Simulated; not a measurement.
Consider this structure.

```xyz
14
Lattice="6.0139 0.0000 0.0000 0.0000 6.0139 0.0000 0.0000 0.0000 11.8871" Properties=species:S:1:pos:R:3 pbc="T T T"
Ge    0.0000    0.0000    0.0000
Sb    3.0070    3.0070    0.0000
Sb    3.0070    0.0000    2.9718
Te    0.0000    3.0070    0.0772
Te    0.0000    0.0000    2.9149
Te    0.0000    3.0070    5.8663
Te    3.0070    3.0070    3.0286
Ge    3.0070    3.0070    5.9436
Sb    0.0000    0.0000    5.9436
Sb    0.0000    3.0070    8.9153
Te    3.0070    0.0000    6.0208
Te    3.0070    3.0070    8.8585
Te    3.0070    0.0000   11.8099
Te    0.0000    0.0000    8.9722
```

Say what kind of structure these coordinates give.

Composition: GeSb$_{2}$Te$_{4}$. Its lattice is body-centred tetragonal, its space group I-4m2 (No. 119). One cell contains 2 Ge, 4 Sb, 8 Te, 14 atoms in all. Ge is coordinated by six Te in an octahedral arrangement at 2.91 to 3.01 Å. The Sb atoms are each bonded to six Te in an octahedral arrangement at 3.01 to 3.05 Å. Te takes two kinds of site: 4f with three Sb and two Ge in a square pyramidal arrangement (3.01 to 3.05 Å to Sb, 3.01 Å to Ge); 4e with three Sb and one Ge in a square planar arrangement (3.01 to 3.03 Å to Sb, 2.91 Å to Ge). The bonds build a three-dimensional framework.

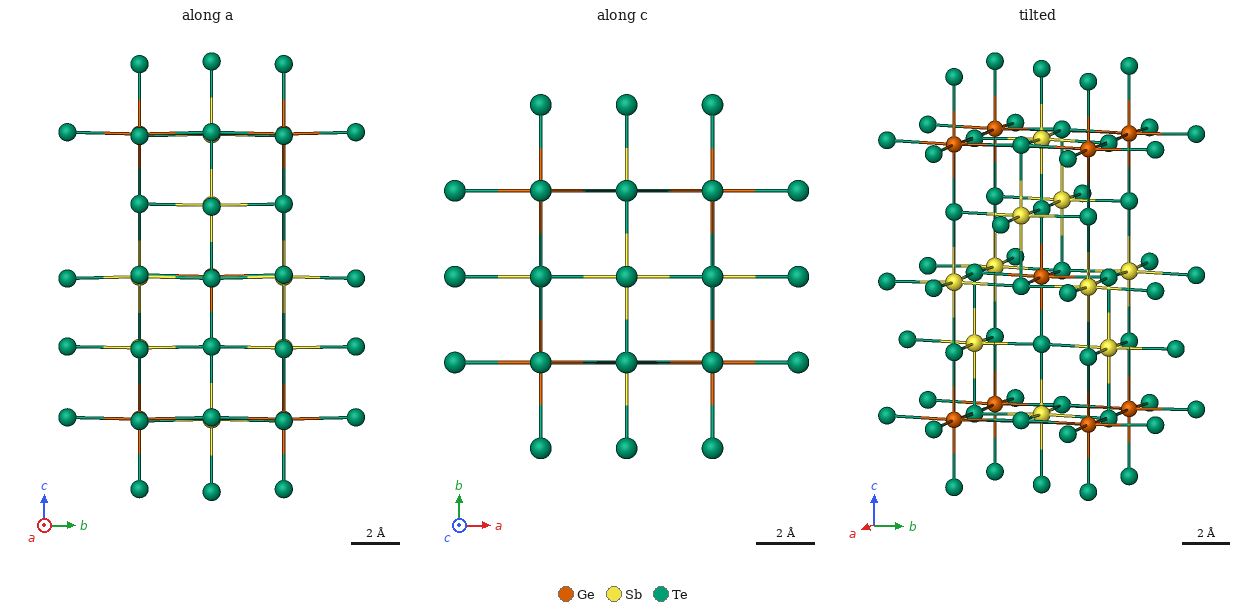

Ball-and-stick drawing of the structure, looking along the a axis, along the c axis and slightly off an axis. The frame is the conventional unit cell; atoms at its boundary are shown with their periodic copies. Some atoms of the next cells are drawn as well. Colours: germanium orange, antimony yellow, tellurium teal.

Source of the structure: a structure listed in the Materials Project. Earlier steps of the study, as a rule a relaxation of our own, may have changed the cell and positions, so they can lie some per cent off the listed ones. The program was used for an electronic-structure calculation on it.

The PBEsol single point behind this (7 atoms in its input) took 6.9 min of wall time on 2 threads of AMD EPYC 7R43 (Zen 3), with a peak memory of 1.7 GiB. The command was `dft run input.yaml --threads 2 --pin off --max-ram 5120MiB --backend cpu --events-out ev --progress --plain --runs-dir out`. The host was shared with other jobs. The program was a development build.
